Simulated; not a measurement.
The compound is CdTe (space group P6_3mc, No. 186), taken as the geometry relaxed at fixed volume with DFT PBE, scalar-relativistic, plane waves, PAW.

```cif
data_structure
_symmetry_space_group_name_H-M 'P 1'
_symmetry_Int_Tables_number 1
_cell_length_a 4.4770
_cell_length_b 4.4770
_cell_length_c 7.3596
_cell_angle_alpha 90.000
_cell_angle_beta 90.000
_cell_angle_gamma 120.000
_cell_volume 127.75
loop_
_atom_site_label
_atom_site_type_symbol
_atom_site_fract_x
_atom_site_fract_y
_atom_site_fract_z
_atom_site_occupancy
Cd1 Cd 0.33333 0.66667 0.00078 1
Cd2 Cd 0.66667 0.33333 0.50078 1
Te1 Te 0.33333 0.66667 0.37422 1
Te2 Te 0.66667 0.33333 0.87422 1
```

Bonds are taken as Cd–Te below 3.1 Å; no other contact counts. The graph is simplified in the usual way: terminal and isolated atoms are pruned, two-connected atoms become edges.

What net does this leave?

The result is a uninodal 4-connected, three-periodic net: Cd and Te are 4-connected nodes. It is the lon net, known from lonsdaleite, wurtzite and tridymite. It is a single net, without interpenetration.

| node | links | point symbol | coordination sequence |
| --- | --- | --- | --- |
| Cd and Te | 4 | 6⁶ | 4 12 25 44 67 96 |

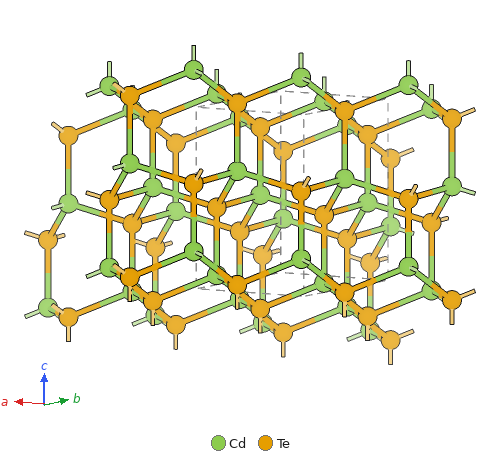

Nodes are coloured by element. Edges to nodes outside the piece are drawn as stubs.

The PBE fixed-volume relaxation behind this (4 atoms in its input) took 31 s (wall time) on one thread of AMD EPYC 7R32 (Zen 2). Command: `dft run input.yaml --threads 1 --pin off --max-ram 2560MiB --backend cpu --events-out ev --progress --plain --runs-dir out`. The host was shared, and the program was a development build.
